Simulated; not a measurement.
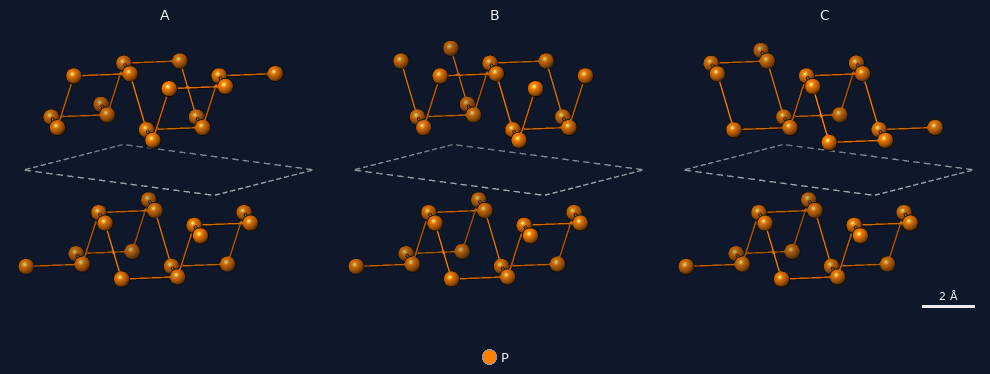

Frames of a one-coordinate scan of solid P (Cmce). The picture is a ball-and-stick view of the layers on both sides of the dashed plane, seen from the side, nearly along that plane.

Level of theory: DFT PBE, scalar-relativistic, plane waves, PAW. (plane-wave cutoff 420 eV; k-point mesh 10 × 7 × 3; occupations gaussian; smearing width 0.03 eV; no spin polarisation). Energies (free energies at the smearing named) are counted from the relaxed crystal.

Which coordinate changes from frame to frame?

Answer. The crystal above a cut along the (0 −1 0) plane of the conventional cell (between a plane of P below and one of P above, 3.52 Å apart) is slid rigidly by fractions of an in-plane lattice vector 5.63 Å long (a generalised stacking fault). In the frames the slip is 0.00 (A), 0.25 (B), 0.50 (C). One cut stands in each cell, which starts 11.3 Å high; nothing is relaxed, and the dashed outline marks the cut. Their energies are 0.0 mJ/m², 21.4 mJ/m², 35.1 mJ/m².

Limits of the set-up: without a dispersion correction the spacing of layers or molecules that only dispersion holds together is unreliable.

Run times: 7 of the runs behind this (PBE single point; inputs of 8 atoms) needed 10 to 31 s of wall time each (median 21 s), on 2 threads of Intel Xeon Platinum 8259CL (Skylake/Cascade Lake). Launch command: `dft run input.yaml --threads 2 --pin off --max-ram 5120MiB --backend cpu --events-out ev --progress --plain --runs-dir out`. The hosts were shared, and the program was a development build.
